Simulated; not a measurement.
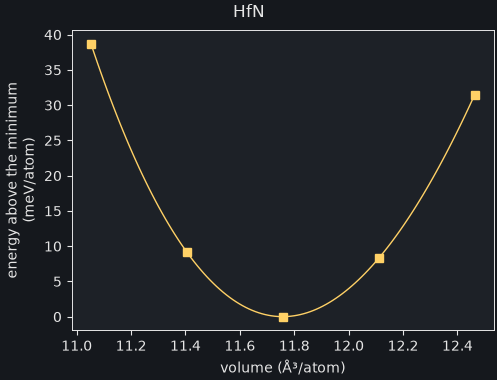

The picture above shows the energy above the minimum against volume for HfN, space group Fm-3m (No. 225).

The given structure:
```xyz
2
Lattice="0.0000 2.2739 2.2739 2.2739 0.0000 2.2739 2.2739 2.2739 0.0000" Properties=species:S:1:pos:R:3 pbc="T T T"
Hf    0.0000    0.0000    0.0000
N     2.2739    2.2739    2.2739
```

Method: third-order Birch-Murnaghan fit to density functional energies at scaled volumes of the given relaxed cell, shape and atoms relaxed at each volume (as far as symmetry leaves them free); energies count from the fitted minimum; plane waves with PAW datasets, Γ-centred k mesh. Level: PBE, no spin polarisation.

- wave cutoff: 420 eV
- k mesh: 16×16×16
- occupations: Gaussian
- smearing width: 0.1 eV

From this curve and the settings, what does the calculation give for the pressure at the same points?

The pressure falls from 18.59 GPa at volume 11.052 Å³/atom to −13.55 GPa at 12.463 Å³/atom, and changes sign near 11.76 Å³/atom.

```
volume (Å³/atom)  pressure (GPa)
          11.052           18.59
          11.405            8.56
          11.757            0.00
          12.110           -7.31
          12.463          -13.55
```

Note: no spin polarisation, a magnetic state may lie lower.

Wall time of the runs with 2 atoms in the input, where recorded: PBE single point (4 runs), 1.4 to 1.6 s each on one thread of AMD EPYC 9R45 (Zen 5); PBE cell relaxation, 27 s on one thread of Arm Neoverse V2. The times give a sense of scale, and aren't a controlled comparison. The hosts were shared with other jobs. The program was a development build.
